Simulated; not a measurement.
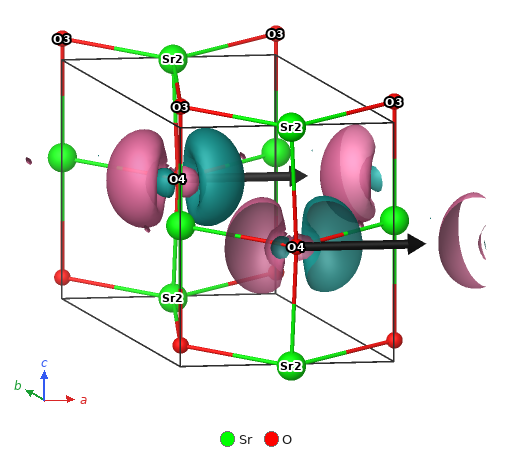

*SrO. O4 was moved by 0.10 Å along [1 0 0] in the axes of the cell drawn (arrow, not to scale). Change of the density less the rigid motion of the neutral atom's own density: teal surfaces at +0.01 and pink ones at −0.01 e/Å³, in the cell of the calculation (origin moved) seen at an oblique angle.*

Space group P6_3mc. The cell comes from a database of computed structures, not from a measurement.

These are results of an electronic-structure code, DFT PBE, scalar-relativistic, plane waves, PAW, not measurements.

The plotted fields are those of the smooth pseudo-waves, so they aren't physical inside the PAW spheres.

```xyz
4
Lattice="4.2755 0.0000 0.0000 -2.1377 3.7027 0.0000 0.0000 0.0000 5.1556" Properties=species:S:1:pos:R:3 pbc="T T T"
Sr    0.0000    2.4685    4.8366
Sr    2.1378    1.2342    2.2588
O     0.0000    2.4685    2.2523
O     2.2378    1.2342    4.8301
```

> How do the electrons respond beyond following the atom?

About 0.09 e is rearranged in the cell. Outside the cores the largest gain, 0.03 e/Å³, lies 0.7 Å from an oxygen nucleus, and the largest loss, 0.03 e/Å³, lies 0.9 Å from an oxygen nucleus.

> What restoring force does the calculation give for this move?

The force on it changes by 0.50 eV/Å along the move, against it: a stiffness of about 5 eV/Å² for this sublattice shift.

Run times: 56 s (moved atom) and 30 s (base cell), on 1 thread of Intel(R) Xeon(R) Platinum 8375C CPU @ 2.90GHz (Ice Lake) (shared host).
